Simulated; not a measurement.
Lu

```
Lu
1.0
     3.85539    0.00000    0.00000
     0.00000    3.85539    0.00000
     0.00000    0.00000    3.85539
Lu
2
Direct
  0.00000 0.00000 0.00000
  0.50000 0.50000 0.50000
```

Space group Im-3m; a cell that goes back to a database of computed crystals (as listed there, or changed since), not necessarily the ambient phase.

Level of theory: Kohn-Sham DFT of a periodic cell, PBE, built-in PAW.

Core electrons are frozen (PAW), and the valence fields are smoothed inside the atomic spheres.

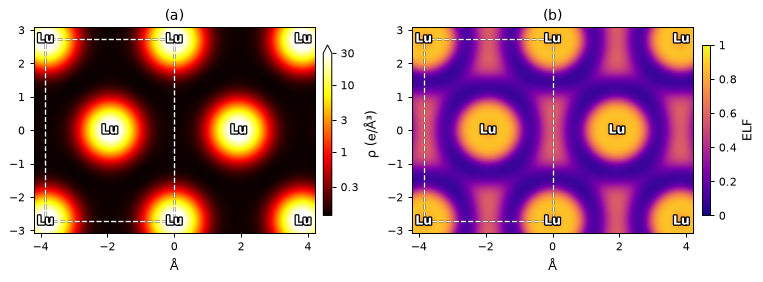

Figure 1. (a) valence electron density; (b) electron localisation function on the (101̄) plane of the conventional cell.

Describe what can be read from this map.

The plane passes through Lu nuclei.
Lu–Lu (3.34 Å): the density is about 0.11 e/Å³ at the midpoint; the ELF is about 0.15 at the midpoint; no shared electron pair shows on this line.
Between the atoms the lowest density in this plane is 0.11 e/Å³.
The features right at Lu lie inside the PAW spheres, where the map follows smoothed inner orbitals and isn't to be read closely.

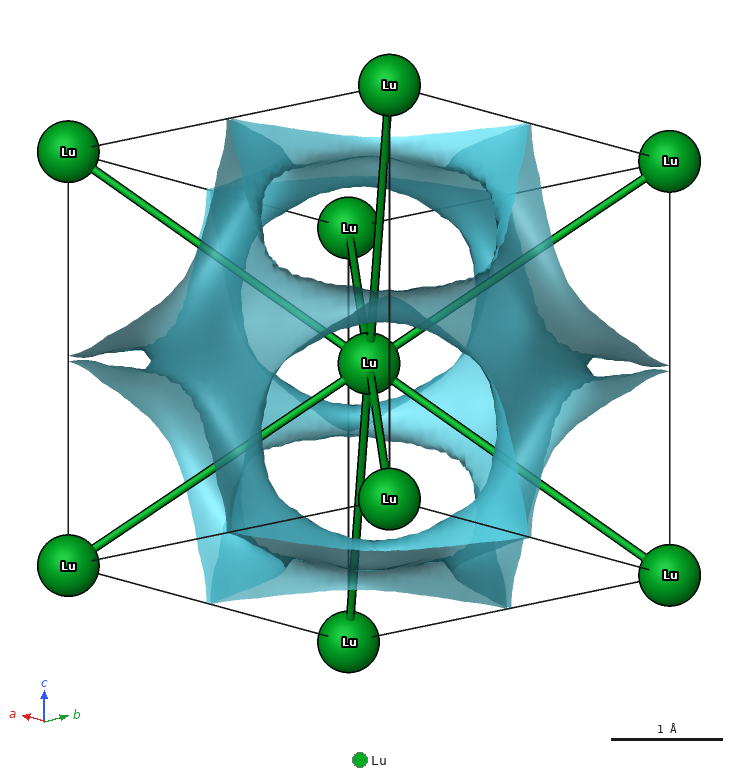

Figure 2. Isosurface of the electron localisation function at 0.55 (cyan), seen at an oblique angle. Only the valence region is drawn (cores and ρ < 0.01 e/Å³ removed). Sticks mark near contacts.

Identify the bonds, lone pairs and shells in this picture.

At this value the surface marks out one network that runs through the whole crystal, counted in one cell of 2 atoms. Any copies at cell faces, edges or corners count once. There are no localised bonds or lone pairs at this value.

Does the calculation give a band gap?

It is gapless in this calculation (a metal or semimetal).

Timing: a run of the PBE single point behind this took 2.1 s of wall time on one thread of Intel Xeon at 2.3 GHz, with a peak memory of 0.32 GiB. Command: `dft run input.yaml --threads 1 --pin off --max-ram 3584MiB --backend cpu --events-out ev --progress --plain --runs-dir out`. The host was shared, so the time is rough. The program was a development build.
